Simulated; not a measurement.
System: Ni$_{3}$O$_{4}$.

```yaml
crystal:
  lattice:
    - [5.95401, 0.00000, 0.00000]
    - [0.00000, 8.17307, 0.00000]
    - [0.00000, 0.00000, 2.85244]
  atoms:
    - { symbol: Ni, position: [0.25000, 0.75000, 0.50000] }
    - { symbol: Ni, position: [0.75000, 0.25000, 0.50000] }
    - { symbol: Ni, position: [0.25000, 0.25000, 0.50000] }
    - { symbol: Ni, position: [0.75000, 0.75000, 0.50000] }
    - { symbol: Ni, position: [0.00000, 0.00000, 0.00000] }
    - { symbol: Ni, position: [0.50000, 0.50000, 0.00000] }
    - { symbol: O, position: [0.29372, 0.50000, 0.50000] }
    - { symbol: O, position: [0.79372, 0.00000, 0.50000] }
    - { symbol: O, position: [0.20628, 0.00000, 0.50000] }
    - { symbol: O, position: [0.70628, 0.50000, 0.50000] }
    - { symbol: O, position: [0.00000, 0.77228, 0.00000] }
    - { symbol: O, position: [0.50000, 0.27228, 0.00000] }
    - { symbol: O, position: [0.00000, 0.22772, 0.00000] }
    - { symbol: O, position: [0.50000, 0.72772, 0.00000] }
```

Space group Cmmm; a cell that goes back to a database of computed crystals (as listed there, or changed since), not necessarily the ambient phase; computed pressure about −8 GPa in this cell; computed without spin polarisation.

All numbers below come from DFT PBEsol, scalar-relativistic, plane waves, PAW.

Q: Predict the valence pseudo-density and electron localisation function between the atoms.

A: Ni–O (2.06 Å): ρ is about 0.51 e/Å³ halfway; the ELF peaks at about 0.85 in the valence shell of O, 0.6 Å from its nucleus, and is about 0.20 at the midpoint: no localised pair shows between them.

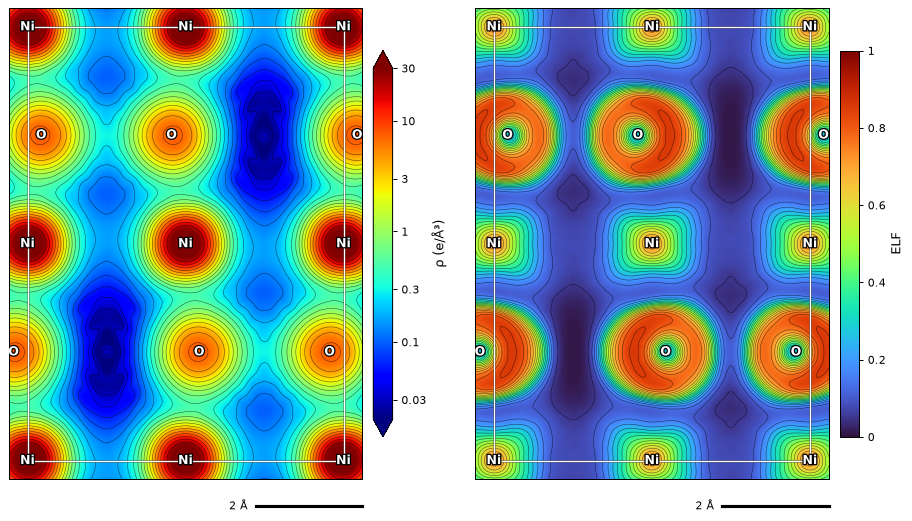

Computed valence pseudo-density and electron localisation function on the (001) plane of the conventional cell, in this order. 

Time and hardware: the PBEsol single point behind this (7 atoms in its input) needed 13 s on 2 threads of virtual AMD Turin (Zen 5), with a peak memory of 0.65 GiB. The command was `dft run input.yaml --threads 2 --pin off --max-ram 5120MiB --backend cpu --events-out ev --progress --plain --runs-dir out`. The host was shared with other jobs. The program was a development build.
